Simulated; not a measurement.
# Hf₃N₂: a changed input and its effect

System: Hf₃N₂ (R-3m, 5 atoms in the cell).
Method of run 1: DFT PBEsol, scalar-relativistic, plane waves, PAW, no spin polarisation.

The structure derives from a Materials Project entry. Text and figures count atoms from 1; the logs count them from 0 in places.

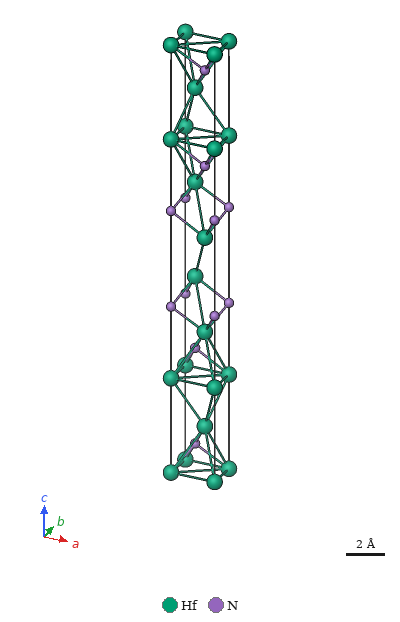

Fig. 1: The structure (ball-and-stick view of the cell 3 times as large as that of the calculation, set on its symmetry axes, seen slightly off an axis). An atom can appear more than once, as a periodic image. Near neighbours in the periodic cell (some may lie outside the picture): Hf has 12 Hf at 3.12 to 3.21 Å and 3 N at 2.29 Å; Hf has 12 Hf at 3.20 to 3.21 Å and 6 N at 2.24 Å; N has 6 Hf at 2.24 to 2.29 Å.

## The input, run 1
```yaml
crystal:
  lattice:
    - [1.5994260774, 0.9234290764, 7.7548432223]
    - [-1.5994260774, 0.9234290764, 7.7548432223]
    - [0.0, -1.8468581527, 7.7548432223]
  atoms:
    - { symbol: Hf, position: [0.77941866, 0.77941866, 0.77941866] }
    - { symbol: Hf, position: [0.22058134, 0.22058134, 0.22058134] }
    - { symbol: Hf, position: [0.0, 0.0, 0.0] }
    - { symbol: "N", position: [0.61191553, 0.61191553, 0.61191553] }
    - { symbol: "N", position: [0.38808447, 0.38808447, 0.38808447] }
basis:
  ecutwfc: 420
kpoints:
  mp_grid: { grid: [12, 12, 12] }
hamiltonian:
  xc: pbesol
scf:
  occupations: { method: gaussian, width: 0.1 }
output:
  forces: true
  stress: true
  eigenvalues: true
  populations: true
```

Command:
```bash
dft run input.yaml --threads 1 --pin off --max-ram 2560MiB --backend cpu --events-out ev --progress --plain --runs-dir out
```

Hardware: 1 thread of Intel Xeon @ 2.50GHz (Skylake/Cascade Lake), 189 GiB of memory available, shared host.

## Output, shortened to warnings, some set-up lines, iterations and results (run 1)
```
Basis set: ecut = 420 eV, 1351 PW (Γ), FFT grids on a1−a3, a2−a3, a3, exchange–correlation on 48×48×108 points (8 copies of the dense FFT grid, shifted against one another)
Symmetry: 12 space group operations
k-points: 189 of 1728
Initial density: superposition of atomic densities (neutral atoms: chi_scale 0, normalization atom), corrected by the library's trained network
[...]
SCF iter   1: F=—  HF=-47558.920873 eV  |F-HF|=—  |Δ(HF+E_count)|=         —  Δρ=1.08e-2  dr2=3.69e-1  ethr=1.77e-3  ⟨swp⟩=4.6  Hψ=29344  notcnv=0  defer=62
SCF iter   2: F=—  HF=-47558.891124 eV  |F-HF|=—  |Δ(HF+E_count)|=   2.97e-2  Δρ=4.95e-3  dr2=1.25e-1  ethr=4.19e-4  ⟨swp⟩=1.2  Hψ=11572  notcnv=0  defer=142
SCF iter   3: F=—  HF=-47558.879101 eV  |F-HF|=—  |Δ(HF+E_count)|=   1.20e-2  Δρ=1.91e-3  dr2=1.90e-2  ethr=1.42e-4  ⟨swp⟩=1.7  Hψ=9799  notcnv=0  defer=142
SCF iter   4: F=—  HF=-47558.876574 eV  |F-HF|=—  |Δ(HF+E_count)|=   2.53e-3  Δρ=1.07e-3  dr2=1.57e-3  ethr=2.16e-5  ⟨swp⟩=2.0  Hψ=14989  notcnv=0  defer=142
SCF iter   5: F=—  HF=-47558.875825 eV  |F-HF|=—  |Δ(HF+E_count)|=   7.49e-4  Δρ=6.27e-4  dr2=4.12e-4  ethr=1.78e-6  ⟨swp⟩=2.0  Hψ=15088  notcnv=0  defer=142
SCF iter   6: F=—  HF=-47558.875704 eV  |F-HF|=—  |Δ(HF+E_count)|=   1.21e-4  Δρ=1.92e-4  dr2=2.81e-5  ethr=4.69e-7  ⟨swp⟩=2.0  Hψ=16972  notcnv=0  defer=142
SCF iter   7: F=—  HF=-47558.875716 eV  |F-HF|=—  |Δ(HF+E_count)|=   1.25e-5  Δρ=8.54e-5  dr2=7.61e-6  ethr=3.19e-8  ⟨swp⟩=2.6  Hψ=18837  notcnv=0  defer=654
SCF iter   8: F=—  HF=-47558.875716 eV  |F-HF|=—  |Δ(HF+E_count)|=   2.25e-8  Δρ=4.07e-5  dr2=1.66e-6  ethr=8.65e-9  ⟨swp⟩=3.0  Hψ=18215  notcnv=0  defer=654
SCF iter   9: F=—  HF=-47558.875714 eV  |F-HF|=—  |Δ(HF+E_count)|=   2.34e-6  Δρ=2.13e-5  dr2=3.68e-7  ethr=1.88e-9  ⟨swp⟩=3.0  Hψ=18642  notcnv=0  defer=657
SCF iter  10: F=-47558.875714 eV  HF=-47558.875714 eV  |F-HF|=7.83e-9  |Δ(HF+E_count)|=   1.62e-7  Δρ=6.98e-6  dr2=2.11e-8  ethr=1.14e-10  ⟨swp⟩=10.9  Hψ=49855  notcnv=0
SCF 1 converged in 10 iterations: F = -47558.875714 eV  dr2 = 2.11e-8
SCF converged after 10 iterations
Free energy (F): -47558.875714 eV
Harris-Foulkes:  -47558.875714 eV  (|F-HF|=7.83e-9)
Internal energy: -47558.869033 eV  (E = F + TS)
E sigma→0 (E₀):  -47558.872373 eV
Entropy (-TS):   -0.006681 eV (-1.336 meV/atom)
Fermi energy:    21.808840 eV
--- Per-component energies (eV) ---
  E_band       = 366.740099
  E_kinetic    = 1534.824095
  E_local      = -14664.800328  (includes V_loc(G=0)·N_el)
  E_nonlocal   = -3623.977915
  E_hartree    = 6926.757242
  E_xc         = -1014.814648
  E_vxc        = -953.671261  (∫ρ·V_xc dr)
  E_paw        = -20666.537804  (= ΣΔE_a)
  E_vpaw       = 4220.845523  (= ΣTr[D̂ρ^β])
  E_aug_tail   = 0.000182  (compensation charges beyond the density's cutoff)
  E_ewald      = -16054.129329
  E_core_change = 3.809472  (= ΣΔE_core)
  E_smearing   = -0.006681  (= −TS)
  E_closure    = 0.000000  (closes the sum)
  Σ components = -47558.875714   (vs F -47558.875714, Δ=0.00e0)
--- Forces (eV/Å), atoms counted from 1 ---
  atom   1  Hf    -0.00000000    -0.00000000    -0.23367786
  atom   2  Hf    -0.00000000     0.00000000     0.23367786
  atom   3  Hf    -0.00000000     0.00000000    -0.00000000
  atom   4  N      0.00000000    -0.00000000    -0.22826897
  atom   5  N     -0.00000000     0.00000000     0.22826897
  max |Σ_I F_I| component: 2.78e-17 eV/Å
--- Stress (GPa, compression-positive) ---
       -1.911264       0.000000      -0.000000
        0.000000      -1.911264      -0.000000
       -0.000000      -0.000000      -2.691998
  P = ⅓ Tr σ = -2.1715 GPa (-21.715 kbar)
--- Löwdin populations: 5 sites ---
  site symbol       q [e]
     0     Hf     25.6037
     1     Hf     25.6037
     2     Hf     25.2869
     3      N      5.6388
     4      N      5.6388
  spilling = 0.002590 (of n_electrons = 88.000000)
```

Run 2 used a changed input.

## The two runs side by side

```tsv
quantity	run 1	run 2
outcome	converged	converged
free energy per atom (eV)	−9511.7751	−9511.7770
energy per atom, smearing taken to zero (eV)	−9511.7745	−9511.7762
gap on the mesh (eV)	0.00	0.00
pressure (GPa)	−2.17	−2.34
largest force (eV/Å)	0.234	0.269
SCF iterations	10	10
irreducible k-points	189	32
plane waves at Γ	1351	1351
wall time (shared host)	1.9 min	17 s
```

Which change of the input explains these differences?

The change (lines with − go, lines with + come):
```diff
-  mp_grid: { grid: [12, 12, 12] }
+  mp_grid: { grid: [6, 6, 6] }
-  populations: true
```

The free energy of run 2 is 1.9 meV per atom lower, which measures how much it depends on this numerical setting. The pressure goes from −2.17 to −2.34 GPa. The largest force goes from 0.234 to 0.269 eV/Å. The number of SCF iterations is the same. The irreducible k-points go from 189 to 32. On the same kind of shared host run 2 took about 0.15 times as long.

## Output, shortened to warnings, some set-up lines, iterations and results (run 2)
```
Basis set: ecut = 420 eV, 1351 PW (Γ), FFT grids on a1−a3, a2−a3, a3, exchange–correlation on 48×48×108 points (8 copies of the dense FFT grid, shifted against one another)
Symmetry: 12 space group operations
k-points: 32 of 216
Initial density: superposition of atomic densities (neutral atoms: chi_scale 0, normalization atom), corrected by the library's trained network
[...]
SCF iter   1: F=—  HF=-47558.925815 eV  |F-HF|=—  |Δ(HF+E_count)|=         —  Δρ=1.08e-2  dr2=3.32e-1  ethr=1.77e-3  ⟨swp⟩=4.7  Hψ=5026  notcnv=0  defer=5
SCF iter   2: F=—  HF=-47558.897670 eV  |F-HF|=—  |Δ(HF+E_count)|=   2.81e-2  Δρ=4.56e-3  dr2=1.03e-1  ethr=3.77e-4  ⟨swp⟩=1.2  Hψ=1961  notcnv=0  defer=23
SCF iter   3: F=—  HF=-47558.888008 eV  |F-HF|=—  |Δ(HF+E_count)|=   9.66e-3  Δρ=1.81e-3  dr2=1.79e-2  ethr=1.17e-4  ⟨swp⟩=1.6  Hψ=1605  notcnv=0  defer=23
SCF iter   4: F=—  HF=-47558.886003 eV  |F-HF|=—  |Δ(HF+E_count)|=   2.01e-3  Δρ=1.01e-3  dr2=1.43e-3  ethr=2.03e-5  ⟨swp⟩=2.0  Hψ=2500  notcnv=0  defer=23
SCF iter   5: F=—  HF=-47558.885260 eV  |F-HF|=—  |Δ(HF+E_count)|=   7.43e-4  Δρ=5.89e-4  dr2=3.65e-4  ethr=1.62e-6  ⟨swp⟩=2.0  Hψ=2566  notcnv=0  defer=23
SCF iter   6: F=—  HF=-47558.885164 eV  |F-HF|=—  |Δ(HF+E_count)|=   9.62e-5  Δρ=2.00e-4  dr2=2.68e-5  ethr=4.15e-7  ⟨swp⟩=2.1  Hψ=2903  notcnv=0  defer=23
SCF iter   7: F=—  HF=-47558.885171 eV  |F-HF|=—  |Δ(HF+E_count)|=   7.53e-6  Δρ=6.32e-5  dr2=4.98e-6  ethr=3.04e-8  ⟨swp⟩=2.8  Hψ=3304  notcnv=0  defer=105
SCF iter   8: F=—  HF=-47558.885172 eV  |F-HF|=—  |Δ(HF+E_count)|=   6.59e-7  Δρ=4.00e-5  dr2=1.20e-6  ethr=5.66e-9  ⟨swp⟩=3.0  Hψ=3133  notcnv=0  defer=105
SCF iter   9: F=—  HF=-47558.885169 eV  |F-HF|=—  |Δ(HF+E_count)|=   2.61e-6  Δρ=1.83e-5  dr2=2.73e-7  ethr=1.36e-9  ⟨swp⟩=3.1  Hψ=3239  notcnv=0  defer=105
SCF iter  10: F=-47558.885169 eV  HF=-47558.885169 eV  |F-HF|=9.99e-9  |Δ(HF+E_count)|=   9.99e-8  Δρ=5.23e-6  dr2=1.41e-8  ethr=1.14e-10  ⟨swp⟩=10.9  Hψ=8511  notcnv=0
SCF 1 converged in 10 iterations: F = -47558.885169 eV  dr2 = 1.41e-8
SCF converged after 10 iterations
Free energy (F): -47558.885169 eV
Harris-Foulkes:  -47558.885169 eV  (|F-HF|=9.99e-9)
Internal energy: -47558.876851 eV  (E = F + TS)
E sigma→0 (E₀):  -47558.881010 eV
Entropy (-TS):   -0.008319 eV (-1.664 meV/atom)
Fermi energy:    21.834094 eV
--- Per-component energies (eV) ---
  E_band       = 366.982236
  E_kinetic    = 1534.808444
  E_local      = -14665.053501  (includes V_loc(G=0)·N_el)
  E_nonlocal   = -3623.992946
  E_hartree    = 6927.002487
  E_xc         = -1014.815180
  E_vxc        = -953.675886  (∫ρ·V_xc dr)
  E_paw        = -20666.506479  (= ΣΔE_a)
  E_vpaw       = 4220.887369  (= ΣTr[D̂ρ^β])
  E_aug_tail   = 0.000182  (compensation charges beyond the density's cutoff)
  E_ewald      = -16054.129329
  E_core_change = 3.809472  (= ΣΔE_core)
  E_smearing   = -0.008319  (= −TS)
  E_closure    = 0.000000  (closes the sum)
  Σ components = -47558.885169   (vs F -47558.885169, Δ=0.00e0)
--- Forces (eV/Å), atoms counted from 1 ---
  atom   1  Hf    -0.00000000    -0.00000000    -0.26941346
  atom   2  Hf    -0.00000000     0.00000000     0.26941346
  atom   3  Hf    -0.00000000     0.00000000     0.00000000
  atom   4  N      0.00000000    -0.00000000    -0.25766616
  atom   5  N      0.00000000     0.00000000     0.25766616
  max |Σ_I F_I| component: 5.55e-17 eV/Å
--- Stress (GPa, compression-positive) ---
       -2.081685       0.000000      -0.000000
        0.000000      -2.081685      -0.000000
       -0.000000      -0.000000      -2.871519
  P = ⅓ Tr σ = -2.3450 GPa (-23.450 kbar)
```

For both runs: Spin–orbit coupling is left out, which matters for Hf.
